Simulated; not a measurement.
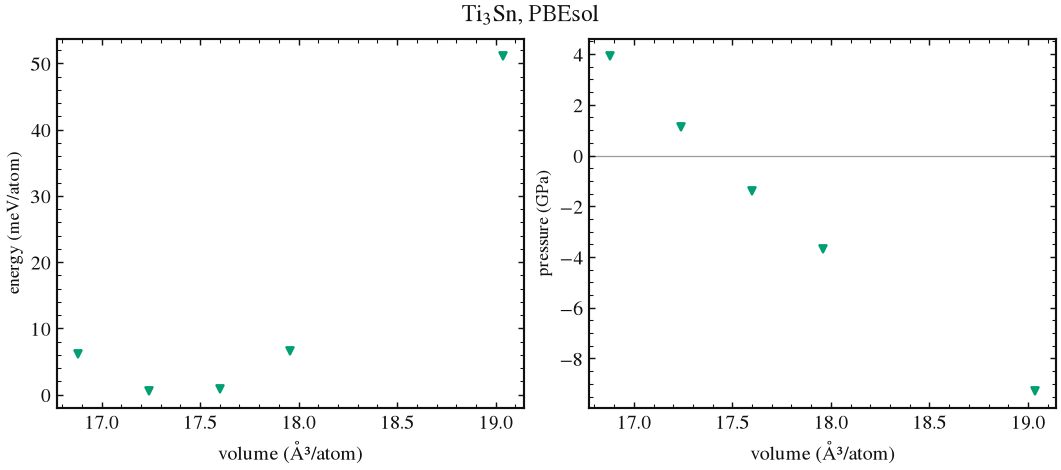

The figure shows the energy and pressure against volume for Ti₃Sn, space group Pm-3m (No. 221).

Structure:
```yaml
crystal:
  lattice:
    - [4.15693, 0.00000, 0.00000]
    - [0.00000, 4.15693, 0.00000]
    - [0.00000, 0.00000, 4.15693]
  atoms:
    - { symbol: Sn, position: [0.00000, 0.00000, 0.00000] }
    - { symbol: Ti, position: [0.00000, 0.50000, 0.50000] }
    - { symbol: Ti, position: [0.50000, 0.00000, 0.50000] }
    - { symbol: Ti, position: [0.50000, 0.50000, 0.00000] }
```

Computed with an electronic-structure code: all-electron LAPW DFT, no spin polarisation; energies at scaled volumes of the given cell, shape and fractions fixed, counted from the fit's minimum, third-order Birch-Murnaghan fit. Level: PBEsol.

- k mesh: 7×7×7
- occupations: Fermi–Dirac
- smearing width: 0.05 eV
- potentials: all electron LAPW, scalar relativistic
- program settings: basis error eV/atom 0.001

The points at volume 18.32 Å³/atom and 18.68 Å³/atom are left out of the plot. What values does the calculation give there?

```csv
volume (Å³/atom),energy (meV/atom),pressure (GPa)
18.32,17.22,-5.74
18.68,32.22,-7.60
```

Timing: the PBEsol equation of state behind this (4 atoms in its input) took 55 s of wall time on 2 threads of Arm Neoverse V2. The host was shared, so the time is rough. The program was a development build.
